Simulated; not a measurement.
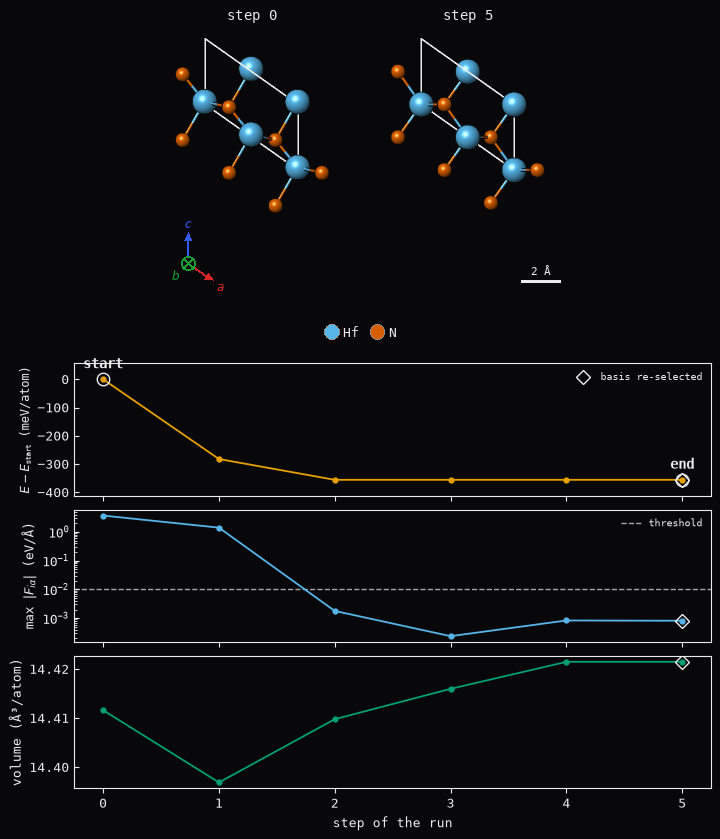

First and last geometry of a relaxation of a crystal of HfN (set up in P1), with the history of the run. Style: ball-and-stick. Shown: the larger cell on standard axes (2 times the calculation's cell), along the b axis.

Theory: DFT PBEsol, scalar-relativistic, plane waves, PAW.

Input
```yaml
crystal:
  lattice:
    - [0.0, 2.43353409, 2.43353409]
    - [2.43353409, 0.0, 2.43353409]
    - [2.43353409, 2.43353409, 0.0]
  atoms:
    - { symbol: Hf, position: [-0.003114212, 0.0491395423, -0.0104472942] }
    - { symbol: "N", position: [0.753114212, 0.7008604577, 0.7604472942] }
basis:
  ecutwfc: 420
kpoints:
  mp_grid: { grid: [12, 12, 12] }
hamiltonian:
  xc: pbesol
scf:
  occupations: { method: gaussian, width: 0.15 }
output:
  forces: true
  stress: true
  eigenvalues: true
relax:
  adjacent_minimum: "off"
  f_tol: 0.01
  max_steps: 80
  cell: { stress_tol: 0.1 }
```

Command:
```bash
dft run input.yaml --threads 1 --pin off --max-ram 2560MiB --backend cpu --events-out ev --progress --plain --runs-dir out
```

Did the run converge, and what did it change?

It converged. After 4 accepted moves (5 points after the start) the energy has fallen by 356 meV per atom. Largest force component: 3.7 eV/Å at the start, 0.00081 eV/Å at the end. The pressure goes from 11.58 to −0.02 GPa. The SCF was repeated once at an unchanged geometry on a basis and grid sized afresh for the cell, which shifted the energy by less than 0.05 meV per atom at most. The largest moves relative to the cell, 0.15 Å, are those of Hf1 and N2. N2 goes roughly along [−1 0 3]. Largest moves by element: N 0.15 Å, Hf 0.15 Å. The volume changes by +0.1 %, with a 5.961 → 5.962 Å (0.0 %), b = c unchanged at 3.442 Å. Near-neighbour distances that change, for instance: Hf1–N2 1.835 → 2.108 Å, Hf1–N2 (another image) 2.318 → 2.108 Å, Hf1–N2 (another image) 2.186 → 2.108 Å, Hf1–N2 (another image) 2.146 → 2.108 Å. Bond angles that change, for instance: Hf1–N2–Hf1 119.4° → 109.5°, N2–Hf1–N2 119.4° → 109.5°, Hf1–N2–Hf1 99.6° → 109.5°. Within 0.06 Å the space group is Cm at the start and F-43m at the end; at a tighter tolerance it can be lower. Cost: 2.6 min on 1 thread of Oxide Virtual Turin-like Processor (Zen 5) (shared host), peak memory 0.86 GiB.

```tsv
step	E − E(0), meV/atom	largest force component, eV/Å	pressure, GPa	volume, Å³/atom	note
0	0.00	3.6918	11.58	14.412	
1	-282.14	1.4003	2.77	14.397	
2	-355.70	0.0018	0.15	14.410	
3	-355.71	0.0002	0.06	14.416	
4	-355.70	0.0008	-0.02	14.421	
5	-355.71	0.0008	-0.02	14.421	same geometry, new basis
```

Limits of the set-up: without a dispersion correction the spacing of layers or molecules that only dispersion holds together is unreliable.
